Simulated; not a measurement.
TiCd: several calculations on one system

**1. Relaxation**

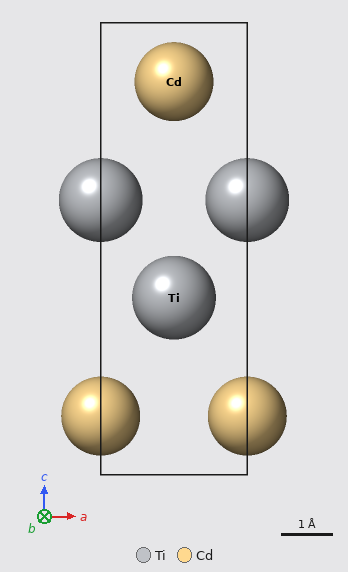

This is the input geometry for a relaxation of solid TiCd (set up in P4/nmm). Style: spheres-only. Shown: the cell of the calculation, along the b axis.

Case: the database's cell, atoms relaxed.

Method: DFT PBE, scalar-relativistic, plane waves, PAW.

The input:
```yaml
crystal:
  lattice:
    - [2.904, 0.0, 0.0]
    - [0.0, 2.904, 0.0]
    - [0.0, 0.0, 8.954]
  atoms:
    - { symbol: Ti, position: [0.0, 0.5, 0.608] }
    - { symbol: Ti, position: [0.5, 0.0, 0.392] }
    - { symbol: Cd, position: [0.0, 0.5, 0.13] }
    - { symbol: Cd, position: [0.5, 0.0, 0.87] }
basis:
  ecutwfc: 420
kpoints:
  mp_grid: { grid: [14, 14, 6] }
hamiltonian:
  xc: pbe
scf:
  occupations: { method: gaussian, width: 0.1 }
output:
  forces: true
  stress: true
  eigenvalues: true
relax:
  adjacent_minimum: "off"
  f_tol: 0.01
  max_steps: 40
```

Command:
```bash
dft run input.yaml --threads 1 --pin off --max-ram 2560MiB --backend cpu --events-out ev --progress --plain --runs-dir out
```

### What does the optimiser find from here?

The largest moves, 0.040 Å, are those of Cd3 and Cd4. Cd3 goes along +c. Largest moves by element: Cd 0.040 Å, Ti 0.005 Å. The cell stays as it was. Near-neighbour distances that change, for instance: Cd3–Cd4 3.104 → 3.165 Å, Ti1–Cd4 3.118 → 3.084 Å, Ti1–Ti2 2.821 → 2.828 Å. The space group stays P4/nmm (No. 129). The energy falls by 2.9 meV per atom in 4 geometry steps. The largest force component goes from 0.27 to 0.00028 eV/Å. The run took of the order of 70 core-seconds on a shared host.

**2. Relaxation**

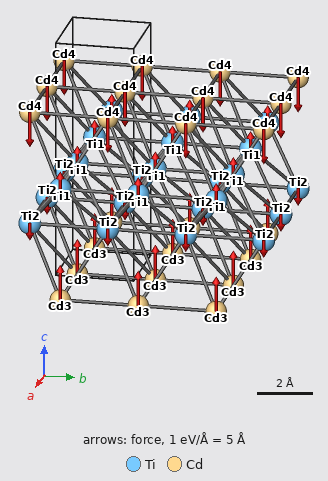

Starting geometry of a crystal of TiCd (set up in P4/nmm) with the computed forces as red arrows. The picture is a ball-and-stick view of the cell of the calculation, repeated 3 × 3 × 1 with one cell outlined, seen from a free direction.

Theory: DFT PBE, scalar-relativistic, plane waves, PAW.

Input file:
```yaml
crystal:
  lattice:
    - [2.904, 0.0, 0.0]
    - [0.0, 2.904, 0.0]
    - [0.0, 0.0, 8.954]
  atoms:
    - { symbol: Ti, position: [0.0, 0.5, 0.608] }
    - { symbol: Ti, position: [0.5, 0.0, 0.392] }
    - { symbol: Cd, position: [0.0, 0.5, 0.13] }
    - { symbol: Cd, position: [0.5, 0.0, 0.87] }
basis:
  ecutwfc: 420
kpoints:
  mp_grid: { grid: [14, 14, 6] }
hamiltonian:
  xc: pbe
scf:
  occupations: { method: gaussian, width: 0.1 }
output:
  forces: true
  stress: true
  eigenvalues: true
relax:
  adjacent_minimum: "off"
  f_tol: 0.005
  max_steps: 80
  cell: { stress_tol: 0.05 }
```

Run as
```bash
dft run input.yaml --threads 1 --pin off --max-ram 2560MiB --backend cpu --events-out ev --progress --plain --runs-dir out
```

**What follows when this structure is relaxed?**

It isn't relaxed: the largest force vector, on Cd atoms, is 0.27 eV/Å. The atoms end up moving mostly along the starting forces (cosine between the two patterns 0.86). The largest moves relative to the cell, 0.049 Å, are those of Cd3 and Cd4. Cd4 goes along −c. Largest moves by element: Cd 0.049 Å, Ti 0.003 Å. The volume changes by +1.7 %, with a = b 2.904 → 2.907 Å (+0.1 %), c 8.954 → 9.089 Å (+1.5 %). Near-neighbour distances that change, for instance: Cd3–Cd4 3.104 → 3.206 Å, Ti1–Ti2 2.821 → 2.838 Å, Ti1–Cd4 3.118 → 3.111 Å. The space group stays P4/nmm (No. 129). The energy falls by 4.7 meV per atom in 3 accepted moves (4 points after the start). Largest force component: 0.27 eV/Å at the start, 0.004 eV/Å at the end. Pressure: 1.36 GPa at the start and 0.01 GPa at the end. At 1 point the geometry stayed and the basis and grid were re-selected for the new cell (energy shift of 0.1 meV per atom at most each time).

**3. A change**

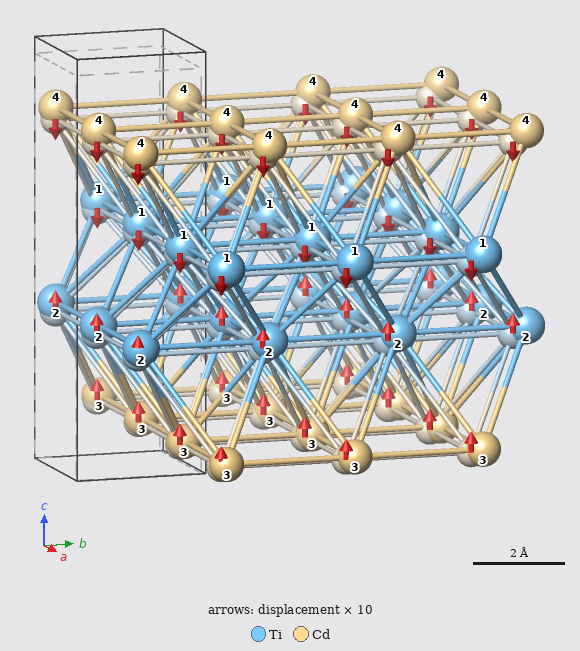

A crystal of TiCd (set up in P4/nmm), drawn pale, and a changed version of it, drawn solid. The red arrows show how the atoms are displaced (without the part that the change of the cell carries along), magnified 10 times. Style: ball-and-stick. Shown: the cell of the calculation, repeated 3 × 3 × 1 with one cell outlined, slightly off an axis.

These are results of DFT PBE, scalar-relativistic, plane waves, PAW, not measurements. Set-up: plane-wave cutoff 420 eV; k-point mesh 14 × 14 × 6; occupations gaussian; smearing width 0.1 eV; no spin polarisation.

**Describe the change and its computed effect.**

The volume is changed by +10.0 %. The cell's shape and the atoms are relaxed at that volume. It costs 38.5 meV per atom. Pressure: 0.0 GPa before, −5.9 GPa after. The drawn cell changes as follows: a = b 2.907 → 2.988 Å (+2.8 %), c 9.089 → 9.466 Å (+4.1 %); the volume changes by +10.0 %. The largest moves relative to the cell, 0.047 Å, are those of Cd3 and Cd4. Cd3 goes along +c. By element the largest moves are Cd 0.047 Å, Ti 0.046 Å. Near-neighbour distances before and after: Cd–Cd 3.206 → 3.395 Å, Cd–Ti 3.111 → 3.221 Å, Ti–Ti 2.907 → 2.988 Å, Cd–Cd 2.907 → 2.988 Å. The space group stays P4/nmm (No. 129).
